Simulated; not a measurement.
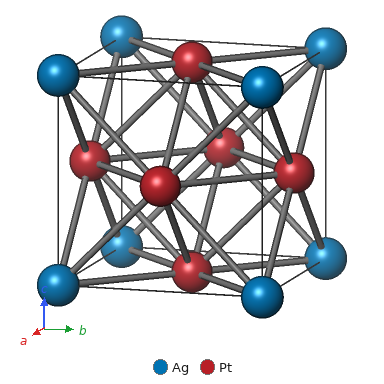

System: AgPt₃, space group Pm-3m (No. 221). The picture shows the cell.

Starting cell:
```xyz
4
Lattice="3.9132 0.0000 0.0000 0.0000 3.9132 0.0000 0.0000 0.0000 3.9132" Properties=species:S:1:pos:R:3 pbc="T T T"
Ag    0.0000    0.0000    0.0000
Pt    0.0000    1.9566    1.9566
Pt    1.9566    0.0000    1.9566
Pt    1.9566    1.9566    0.0000
```

Calculation: mode Grüneisen parameters, minus d ln(frequency) over d ln(volume), from cells at 0.98 and 1.02 times the rest volume with shape and atoms relaxed, modes matched by rank; plane waves with PAW datasets, Γ-centred k mesh. Level: LDA, no spin polarisation.

```tsv
setting	value
wave cutoff	420 eV
k mesh	12×12×12
occupations	Fermi–Dirac
smearing width	0.15 eV
phonon method	linear response
q mesh	1×1×1
```

Describe the result: the mode Grüneisen parameters against frequency.

They run from 2.45 to 2.87; none is negative, so every mode shown stiffens under compression.

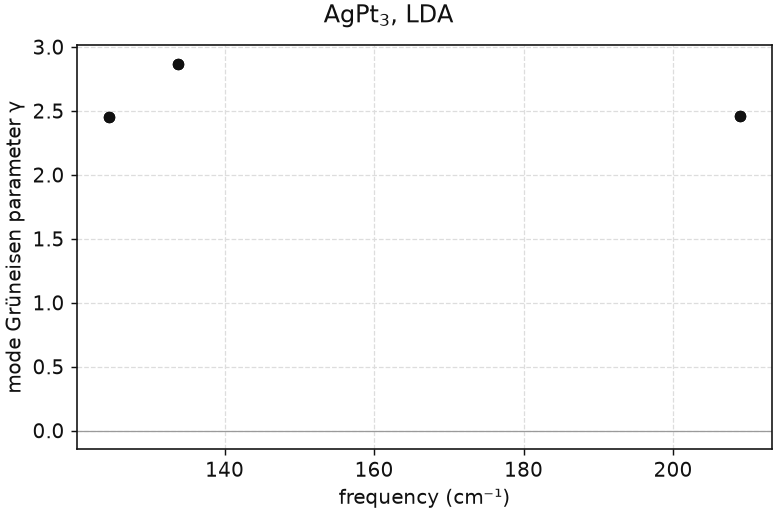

Limits of the calculation: metal sensitive to the k mesh.

Wall time of the runs: LDA single point (2 runs, 4 atoms), 13 s each; LDA cell relaxation (4 atoms), 60 s; LDA phonon run (3 runs), 11 to 12 min each. They ran on one thread of Arm Neoverse V1 or Intel Xeon Platinum 8259CL (Skylake/Cascade Lake). Each time covers all that its run computed. The hosts were shared with other jobs. The program was a development build.
